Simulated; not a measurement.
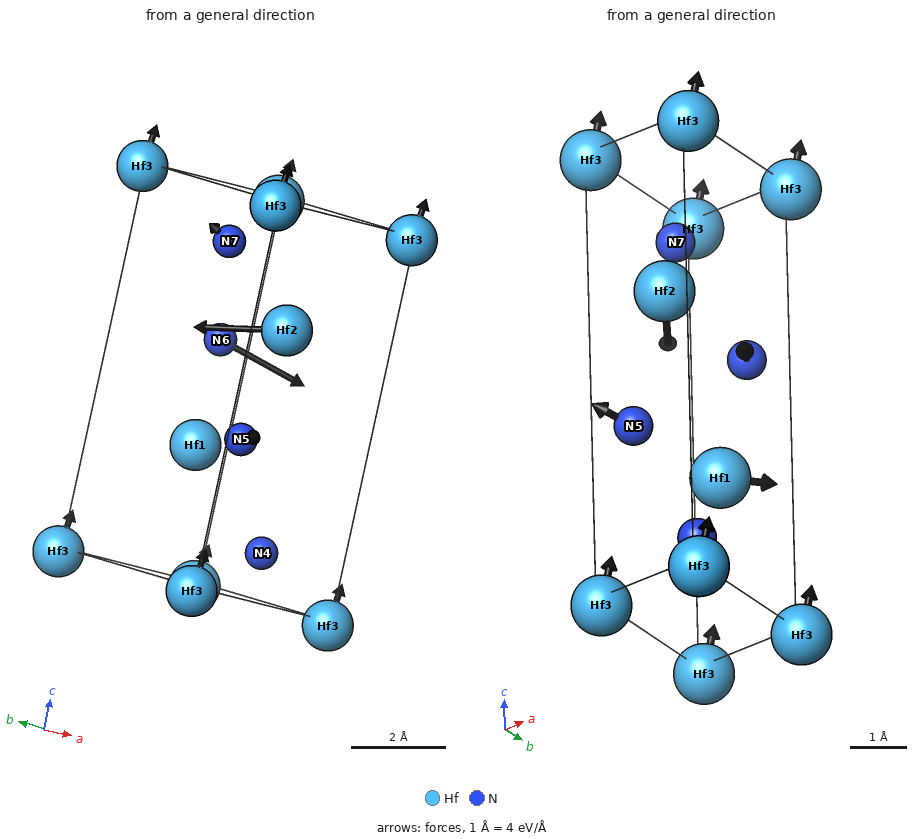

Structure drawing (spheres-only), viewed from two general directions. One cell (the run's own, in a reduced setting) is framed, with atoms on its boundary repeated. The arrows are the computed forces on the atoms.

System: Hf₃N₄. The calculation used DFT PBEsol, scalar-relativistic, plane waves, PAW, with plane-wave cutoff 420 eV, k-points about 0.18 Å⁻¹ apart, Gaussian smearing of 0.05 eV, no spin polarisation.

Q: Is the structure at rest?

A: No. The atoms still feel forces of up to about 6.9 eV/Å, far above a usual threshold of 0.01 to 0.03 eV/Å.

The structure comes from a structure listed in the Materials Project. The cell was then strained or its atoms displaced on purpose. A calculation with the program used it as input.

Run time: the PBEsol single point behind this (7 atoms in its input) took 4 min of wall time on 2 threads of Arm Neoverse V2, with a peak memory of 2.9 GiB. The host was shared with other jobs. The program was a development build.
